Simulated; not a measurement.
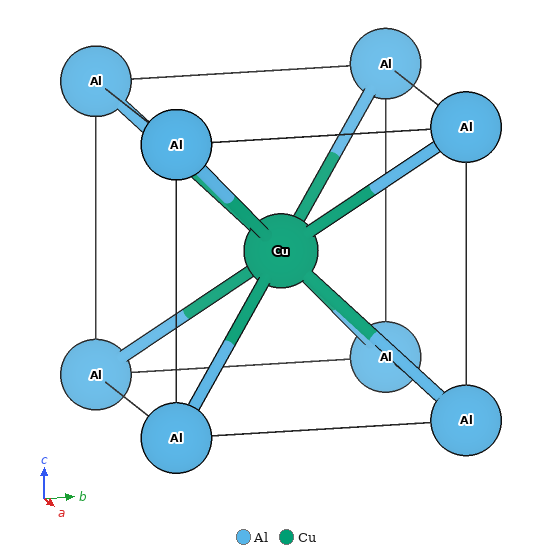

Ball-and-stick representation of a periodic structure, projected slightly off an axis. Thin lines show the conventional unit cell, with boundary atoms drawn in all their periodic places. Cell: a = 2.96 Å, b = 2.96 Å, c = 2.96 Å, α = 90.00°, β = 90.00°, γ = 90.00°.

Origin of the cell: a structure listed in the Materials Project. Earlier steps of the study may have refined or changed the cell and positions. It went into a calculation with the program.

### Caption:

This is AlCu. The atoms follow space group Pm-3m (No. 221); the Bravais lattice is primitive cubic. Prototype: caesium chloride (CsCl, B2) type. There are 2 atoms in the cell: 1 Al, 1 Cu. Al is linked to eight Cu in a cubic arrangement at about 2.6 Å. The neighbours of Cu are eight Al in a cubic arrangement at about 2.6 Å. The bonds build a three-dimensional framework.

Run with an electronic-structure code, DFT r2SCAN, scalar-relativistic, plane waves, PAW and these settings: a kinetic-energy cutoff of 500 eV, k-points on a 14×14×14 grid, Gaussian smearing of 0.1 eV, no spin polarisation.

### Is it conducting or gapped at this level?

No gap: in this calculation bands cross the Fermi level.

### List the Bader charges.

Al +1.53 e; Cu -1.53 e.

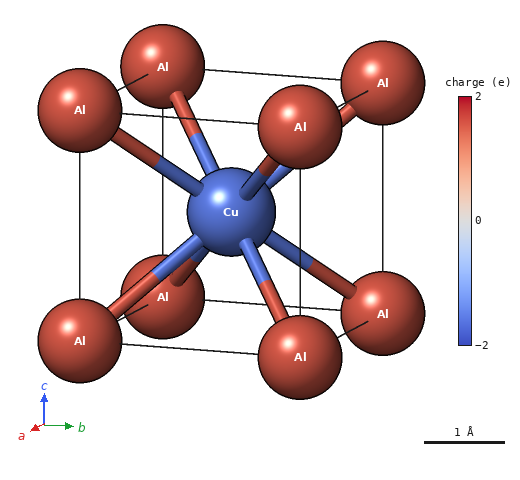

The atoms coloured by those charges. The run's cell of 2 atoms is drawn.

### Do the forces and the stress vanish for this geometry?

Yes. All forces vanish to within 0.01 eV/Å. The pressure is 0.0 GPa, close to zero.

Cost: a run of the r2SCAN single point behind this (2 atoms in its input) needed 43 s on one thread of Intel Xeon Platinum 8259CL (Skylake/Cascade Lake), with a peak memory of 0.48 GiB. Launch command: `dft run input.yaml --threads 1 --pin off --max-ram 2560MiB --backend cpu --events-out ev --progress --plain --runs-dir out`. The host was shared, and the program was a development build.
